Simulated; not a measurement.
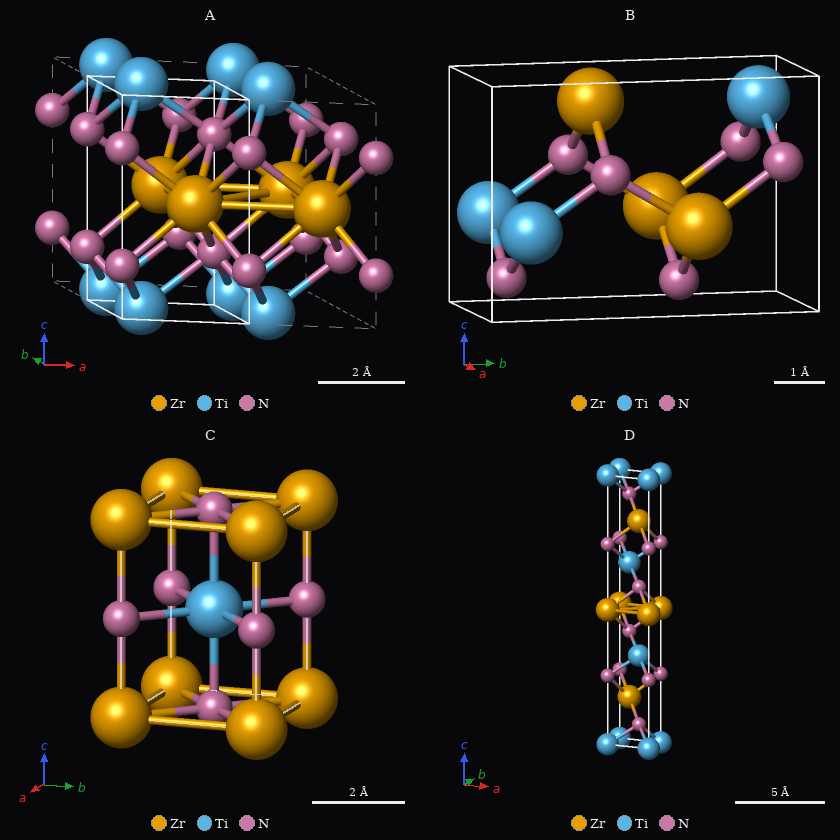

Four structures of ZrTiN₂, each relaxed to rest (conventional cells in solid outline, small ones repeated, each panel with its own scale). Method: DFT PBE, scalar-relativistic, plane waves, PAW, without spin polarisation.

**What are the structures shown?**

A: 4 atoms a cell on a primitive hexagonal lattice, P-6m2; B: 8 atoms a cell on a primitive orthorhombic lattice, Pmn2_1; C: 4 atoms a cell on a primitive tetragonal lattice, P4/mmm; D: 12 atoms a cell on a rhombohedral (trigonal R) lattice, R-3m.

**Rank them by energy, lowest first.**

D, then C (+27 meV/atom), A (+86 meV/atom) and B (+294 meV/atom), energies at zero smearing.

**Collect the results in a table.**

| panel | structure | E − E(lowest) (meV/atom) | volume (Å³/atom) | gap (eV) |
| --- | --- | --- | --- | --- |
| D | R-3m | 0 | 10.9 | metal |
| C | P4/mmm | 27 | 11.0 | metal |
| A | P-6m2 | 86 | 10.9 | metal |
| B | Pmn2_1 | 294 | 13.7 | metal |

Some of these may be structure types tried for this composition rather than known phases, and the most stable form need not be among them. Gaps are taken on the k-mesh, the band path or extra points of each run.

Wall time of the runs: PBE single point (4 atoms), 77 s on one thread (processor not recorded); PBE cell relaxation (3 runs, 4 to 8 atoms), 70 s to 5.6 min each on one thread of Intel Xeon Platinum 8259CL (Skylake/Cascade Lake). The times give a sense of scale, and aren't a controlled comparison. Some hosts were shared, so the times are rough. The program was a development build.
